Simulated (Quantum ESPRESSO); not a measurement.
# CdS: 7 runs along one coordinate

System: CdS (2 atoms in the cell).
Method: Kohn-Sham DFT of a periodic cell, PBE, SSSP 1.3 efficiency PBE, no spin polarisation (Quantum ESPRESSO 7.5).

The 7 runs differ only in the geometry, by an even scaling of the cell at fixed fractional positions. The structure derives from an entry of the Crystallography Open Database.

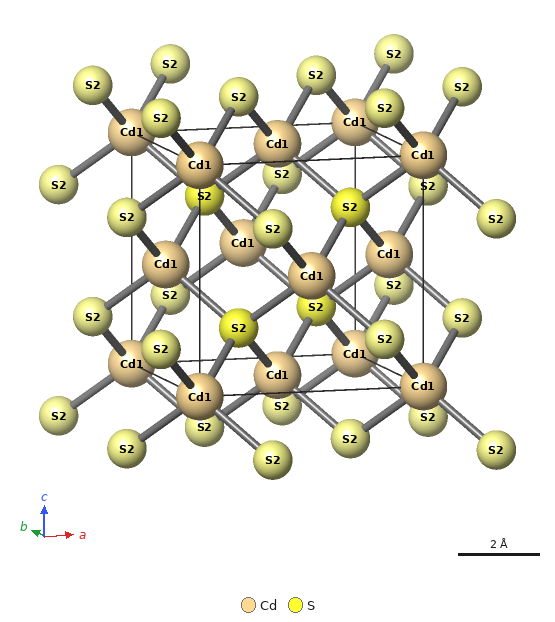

Figure 1. The structure of run 4 (ball-and-stick view of the cell 4 times as large as that of the calculation, set on its symmetry axes, seen slightly off an axis; neighbours outside the cell are drawn fainter; atoms are numbered from 1 in the order of the input).

## The input of run 4
```
&CONTROL
  calculation = 'scf'
  prefix = 'pwscf'
  outdir = './tmp'
  pseudo_dir = './pseudo'
  tprnfor = .true.
  tstress = .true.
  disk_io = 'low'
/
&SYSTEM
  ibrav = 0
  nat = 2
  ntyp = 2
  ecutwfc = 60
  ecutrho = 480
  nbnd = 15
  occupations = 'smearing'
  smearing = 'fd'
  degauss = 0.00367493
/
&ELECTRONS
  conv_thr = 4d-10
  electron_maxstep = 120
  mixing_beta = 0.5
/
ATOMIC_SPECIES
Cd   112.4140 Cd.pbe-dn-rrkjus_psl.0.3.1.UPF
S     32.0600 s_pbe_v1.4.uspp.F.UPF
CELL_PARAMETERS angstrom
   0.0000000000    2.9165000000    2.9165000000
   2.9165000000    0.0000000000    2.9165000000
   2.9165000000    2.9165000000    0.0000000000
ATOMIC_POSITIONS crystal
Cd     0.0000000000    0.0000000000    0.0000000000
S      0.7500000000    0.7500000000    0.7500000000
K_POINTS automatic
8 8 8 0 0 0
```

## File pp_density.in of run 4
```
&INPUTPP
  prefix = 'pwscf'
  outdir = './tmp'
  filplot = 'density.dat'
  plot_num = 0
/
&PLOT
  nfile = 1
  filepp(1) = 'density.dat'
  iflag = 3
  output_format = 6
  fileout = 'density.cube'
/
```

## File pp_potential.in of run 4
```
&INPUTPP
  prefix = 'pwscf'
  outdir = './tmp'
  filplot = 'potential.dat'
  plot_num = 11
/
&PLOT
  nfile = 1
  filepp(1) = 'potential.dat'
  iflag = 3
  output_format = 6
  fileout = 'potential.cube'
/
```

Command:
```bash
OMP_NUM_THREADS=1 pw.x -in pw.in > pw.out
OMP_NUM_THREADS=1 pp.x -in pp_density.in > pp_density.out
OMP_NUM_THREADS=1 pp.x -in pp_potential.in > pp_potential.out
```

Lattice vectors (Å) and fractional positions of run 4:
```
   0.000000    2.916500    2.916500
   2.916500    0.000000    2.916500
   2.916500    2.916500    0.000000
Cd  0.000000  0.000000  0.000000
S   0.750000  0.750000  0.750000
```

Run 2 has the same physical settings and fractional positions; its lattice vectors (Å) are:
```
   0.000000    2.877083    2.877083
   2.877083    0.000000    2.877083
   2.877083    2.877083    0.000000
```

## Results, with one run withheld

| run | volume per atom (Å³) | free energy per atom, from the lowest run given (meV) | pressure (GPa) | gap on the mesh (eV) |
| --- | --- | --- | --- | --- |
| 1 | 23.319 | 59.33 | 7.66 | 1.25 |
| 2 | 23.815 | ? | ? | ? |
| 3 | 24.312 | 22.20 | 4.33 | 1.16 |
| 4 | 24.808 | 10.83 | 2.92 | 1.12 |
| 5 | 25.304 | 3.62 | 1.67 | 1.08 |
| 6 | 25.800 | 0.13 | 0.52 | 1.04 |
| 7 | 26.296 | 0.00 | −0.52 | 0.99 |

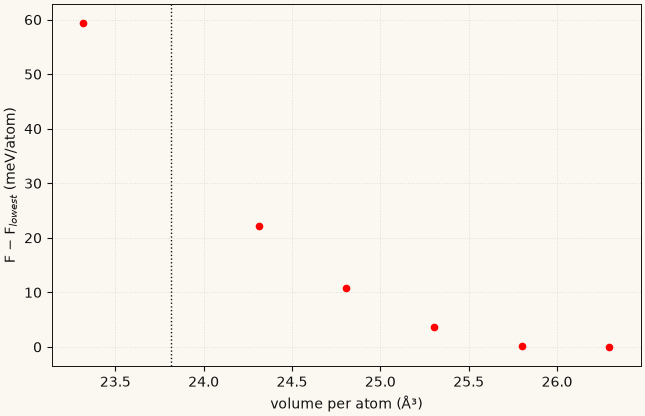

Figure 2. Free energy per atom of the runs given; the dotted line marks run 2.

What should run 2 give?

A cubic polynomial in V^(−2/3) (the Birch–Murnaghan form), fitted to the 6 runs given, misses them by under 0.01 meV per atom. With x = V^(−2/3) − 0.11715 Å⁻², it reads F = 8.5361 + 5237.1 x + 7.7879e+05 x² + 1.7177e+06 x³ (meV per atom). At run 2 it gives 38.21 meV per atom, and the run itself gives 38.19. The slope of the fit gives a pressure −dF/dV of 5.96 GPa there, and the run prints 5.91 GPa. The two needn't agree exactly: the fit is approximate, and the printed stress carries an error of its own. The fit has its minimum at 26.066 Å³ per atom, where V d²F/dV² gives 53.8 GPa: the bulk modulus at this level, since symmetry fixes the shape and the positions. The gap on the mesh goes, without turning, from 1.25 eV in run 1 to 0.99 eV in run 7; run 2 has 1.20 eV. These are gaps of this functional on this mesh, which can miss the band edges; they aren't the measured gap.

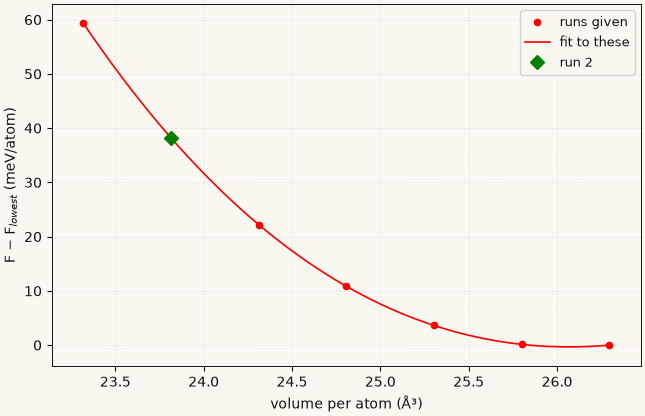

Figure 3. The fit and the withheld run.

## Some lines of the output (run 2)
```
[...]
     unit-cell volume          =     321.4280 (a.u.)^3
     number of k points=    29  Fermi-Dirac smearing, width (Ry)=  0.0037
     total energy              =    -146.41822352 Ry
     total energy              =    -146.43419277 Ry
     total energy              =    -146.43456452 Ry
     total energy              =    -146.43463513 Ry
     total energy              =    -146.43464980 Ry
     total energy              =    -146.43465067 Ry
     total energy              =    -146.43465075 Ry
     the Fermi energy is     6.5906 ev
!    total energy              =    -146.43465075 Ry
     The total energy is F=E-TS. E is the sum of the following terms:
     Computing stress (Cartesian axis) and pressure
          total   stress  (Ry/bohr**3)                   (kbar)     P=       59.12
```

Timing: 7 timed runs behind this (PBE single point; inputs of 2 atoms) took 22 to 28 s of wall time each (median 26 s), on one thread of Intel Xeon 6975P-C (Granite Rapids). The hosts were shared with other jobs, which can slow a run.
